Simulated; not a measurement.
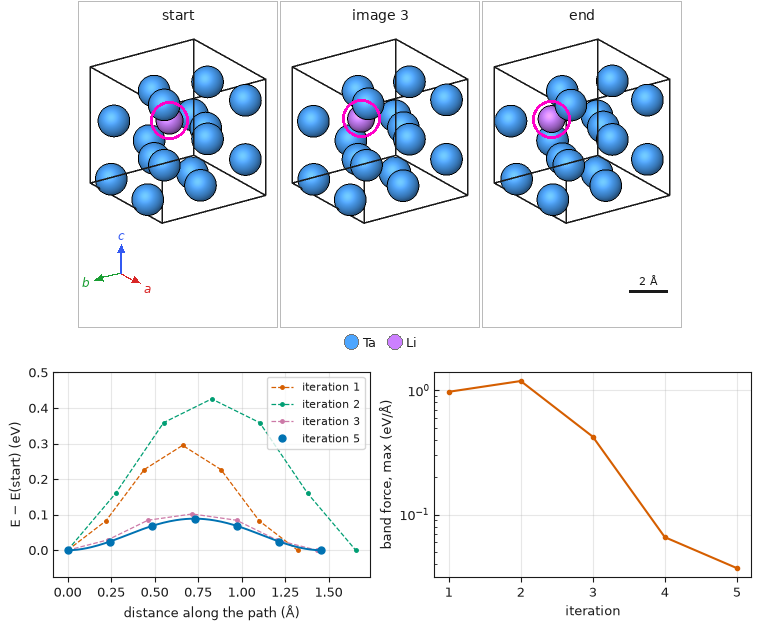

NEB run on a defect cell of composition LiTa16 (17 atoms in the cell). Images are numbered from 0 (start) to 6 (end). The plot follows the band through its iterations. Style: spheres-only. Shown: the simulation cell (origin moved), from a free direction. The moving atom is ringed, with any periodic copies.

These are results of DFT PBE, scalar-relativistic, plane waves, PAW, not measurements. Set-up: plane-wave cutoff 420 eV; k-point mesh 4 × 4 × 4; Gaussian smearing 0.1 eV; 5 movable images; climbing image.

Q: How did the profile develop, and is the result final?

A: The run is converged, with reservations. The band converged in 5 iterations. The largest component of the band force went from 0.98 to 0.037 eV/Å. The climbing image converged on the top of the path. Its curvatures weren't checked. The first iteration put the highest image at 0.295 eV. The barrier is about 0.089 eV in both directions, with image 3 at the top; the ends have the same energy.

Limits of the set-up: the periodic images lie only 6.6 Å apart, so the values are limited by the cell's size.

The PBE path search behind this (17 atoms in its input) took 9.1 min on 4 threads of Intel Xeon 6975P-C (Granite Rapids), with a peak memory of 4.6 GiB. Command: `dft run input.yaml --threads 4 --pin off --max-ram 10240MiB --backend cpu --events-out ev --progress --plain --runs-dir out`. The host was shared, so the time is rough. The program was a development build.
